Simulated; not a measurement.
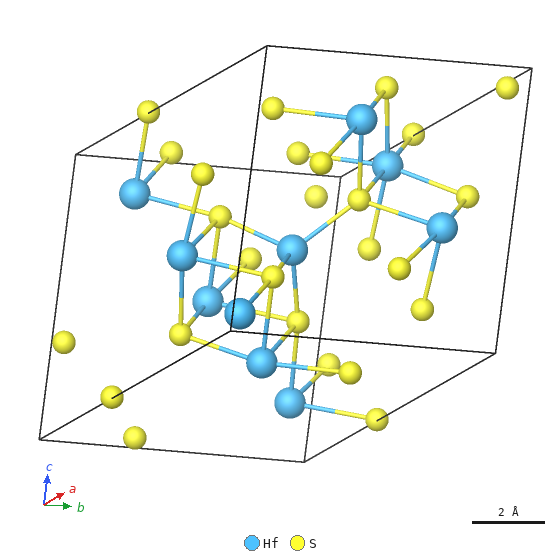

Drawn in the ball-and-stick manner and seen from a general direction. Thin lines show the supercell, with boundary atoms drawn in all their periodic places. The host is HfS2, in a cell of 27 sites, and the cell carries a charge of +3.

Question: Identify the point defect.

Answer: An interstitial hafnium atom. It is bonded to four S in a distorted tetrahedral arrangement at about 2.3 Å. Some metal-metal contacts may not be counted.

Level of theory and settings: DFT PBE+D3(BJ), scalar-relativistic, plane waves, PAW, 420 eV cutoff, a 2×2×2 mesh of k-points, Gaussian smearing of 0.01 eV, collinear spins.

Question: Does the defect carry a magnetic moment?

Answer: Yes, a net moment of 1.0 μB per cell in this solution.

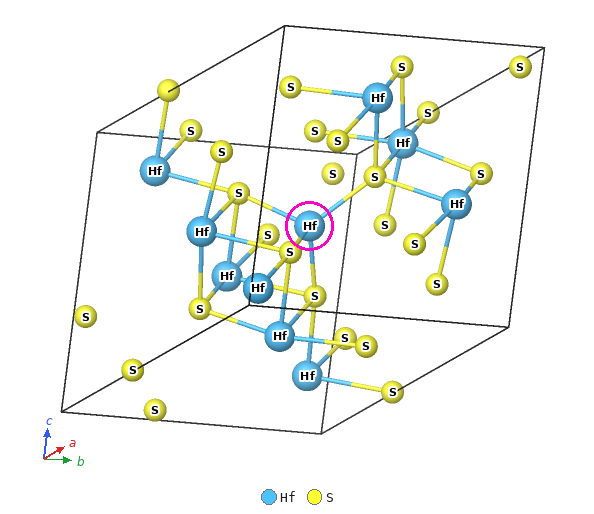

The same cell with a ring at the defect's site.

The atoms were relaxed in the host's cell with the program, DFT PBE+D3(BJ), scalar-relativistic, plane waves, PAW.

Timing: the PBE+D3(BJ) relaxation behind this (28 atoms in its input) took 6.3 min on 4 threads of Arm Neoverse V1, with a peak memory of 2.8 GiB. The machine was shared with other jobs. The program was a development build.
